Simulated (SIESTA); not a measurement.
## Energy of Nd along an even scaling of the cell

System: Nd (Im-3m, 1 atom in the cell).
Method: Kohn-Sham DFT of a periodic cell, PBE, PseudoDojo 0.4 standard NC, numerical atomic orbitals, spin-polarised (SIESTA 5.4.2).

The 7 runs differ only in the geometry, by an even scaling of the cell at fixed fractional positions. The structure derives from a Materials Project entry.

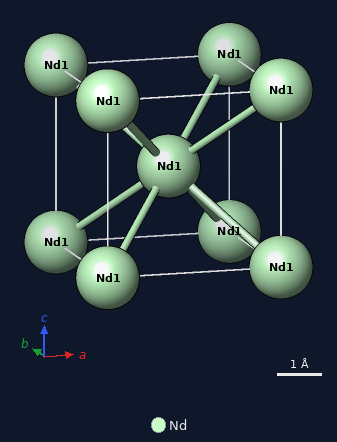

Figure 1. The structure of run 4 (ball-and-stick view of the cell 2 times as large as that of the calculation, set on its symmetry axes, seen slightly off an axis; atoms are numbered from 1 in the order of the input).

**Input of run 4**
```
SystemName                      Nd
SystemLabel                     Nd
NumberOfSpecies                 1
NumberOfAtoms                   1
%block ChemicalSpeciesLabel
  1  60 Nd
%endblock ChemicalSpeciesLabel

LatticeConstant                 1.0 Ang
%block LatticeVectors
    -2.0754700287     2.0754700287     2.0754700287
     2.0754700287    -2.0754700287     2.0754700287
     2.0754700287     2.0754700287    -2.0754700287
%endblock LatticeVectors
AtomicCoordinatesFormat         Ang
%block AtomicCoordinatesAndAtomicSpecies
     0.0000000000     0.0000000000     0.0000000000  1
%endblock AtomicCoordinatesAndAtomicSpecies

%block kgrid.MonkhorstPack
    9   0   0  0.0
    0   9   0  0.0
    0   0   9  0.0
%endblock kgrid.MonkhorstPack
XC.Functional                   GGA
XC.Authors                      PBE
PAO.BasisSize                   DZP
PAO.EnergyShift                 0.002 Ry
Mesh.Cutoff                     800 Ry
Spin                            polarized
%block DM.InitSpin
    1   3.000
%endblock DM.InitSpin
OccupationFunction              FD
ElectronicTemperature           0.05 eV
MaxSCFIterations                200
SCF.MustConverge                false
SCF.Mixer.Method                Pulay
SCF.Mixer.Weight                0.1
SCF.Mixer.History               10
SCF.DM.Tolerance                5.0e-05
SCF.H.Tolerance                 1.0e-03 eV
WriteForces                     true
Charge.Mulliken                 end
%block SyntheticAtoms
  1
  6 6 5 5
  2.0 0.0 1.0 0.0
%endblock SyntheticAtoms
%block PAO.Basis
  Nd 5
  n=5 0 1
    4.073
  n=6 0 2
    9.500 0.000
  n=5 1 1
    4.849
  n=6 1 1
    9.500
  n=5 2 2
    8.844 0.000
%endblock PAO.Basis
```

Command:
```bash
siesta Nd.fdf > Nd.out 2>&1
```

Run 5 differs from it as follows:
```diff
-    -2.0754700287     2.0754700287     2.0754700287
-     2.0754700287    -2.0754700287     2.0754700287
-     2.0754700287     2.0754700287    -2.0754700287
+    -2.0892152639     2.0892152639     2.0892152639
+     2.0892152639    -2.0892152639     2.0892152639
+     2.0892152639     2.0892152639    -2.0892152639
```

**Results, with one run withheld**

```tsv
run	volume per atom (Å³)	free energy per atom, from the lowest run given (meV)	pressure (GPa)
1	33.615	16.02	2.46
2	34.331	7.02	1.59
3	35.046	1.78	0.78
4	35.761	0.00	0.04
5	36.476	?	?
6	37.191	5.64	−1.26
7	37.907	12.56	−1.82
```

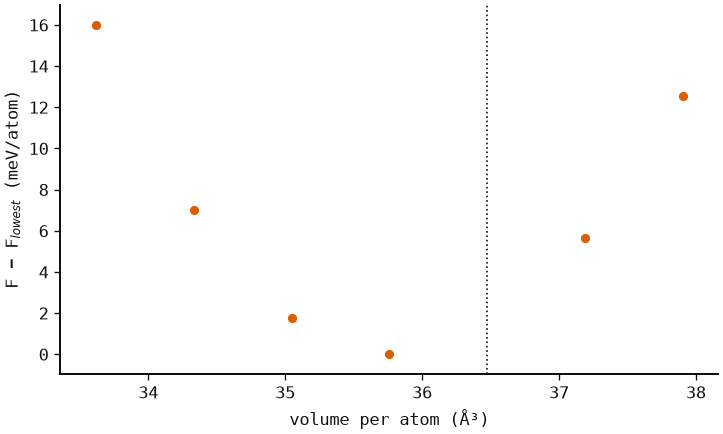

Figure 2. Free energy per atom of the runs given; the dotted line marks run 5.

What should run 5 give?

A cubic polynomial in V^(−2/3) (the Birch–Murnaghan form), fitted to the 6 runs given, misses them by at most 0.01 meV per atom. With x = V^(−2/3) − 0.09243 Å⁻², it reads F = 0.13503 + 758.7 x + 1.0408e+06 x² − 3.4693e+06 x³ (meV per atom). At run 5 it gives 1.37 meV per atom, and the run itself gives 1.37. The slope of the fit gives a pressure −dF/dV of −0.64 GPa there, and the run prints −0.63 GPa. The fit has its minimum at 35.797 Å³ per atom, where V d²F/dV² gives 35.2 GPa: the bulk modulus at this level, since symmetry fixes the shape and the positions.

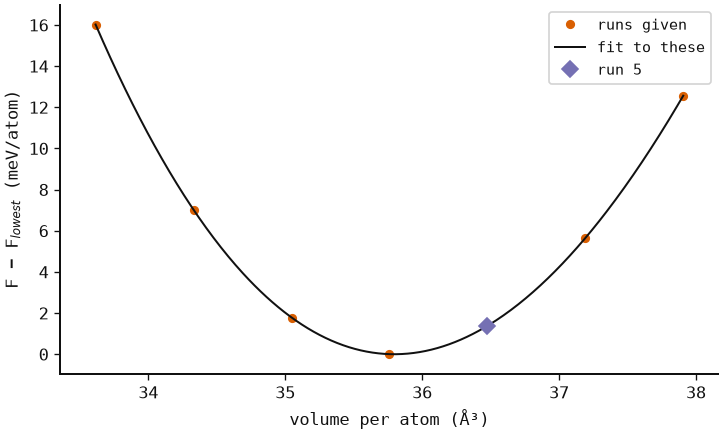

Figure 3. The fit and the withheld run.

**Some lines of the output (run 5)**
```
[...]
outcell: Cell volume (Ang**3)        :     36.4762
stepf: Fermi-Dirac step function
siesta: Etot    =     -1039.610614
siesta: FreeEng =     -1039.624768
        iscf     Eharris(eV)        E_KS(eV)     FreeEng(eV)     dDmax    Ef(eV) dHmax(eV)
siesta: E_KS(eV) =            -1039.6662
siesta: E_KS - E_eggbox =     -1039.6662
siesta: Etot    =     -1039.666243
siesta: FreeEng =     -1039.687030
siesta:         Fermi =      -5.040320
siesta: Cell volume =         36.476198 Ang**3
    Orbital volume contribution        =           2.405254 eV
```

Notes: Points of doubt noted for this run: trivalent lanthanide file without f moment. With a small basis of atomic orbitals these values can differ much from converged plane-wave results.

Cost: 7 timed runs behind this (PBE single point) took 75 s to 1.8 min of wall time each (median 89 s), on one thread of Arm Neoverse V2. The hosts were shared with other jobs.
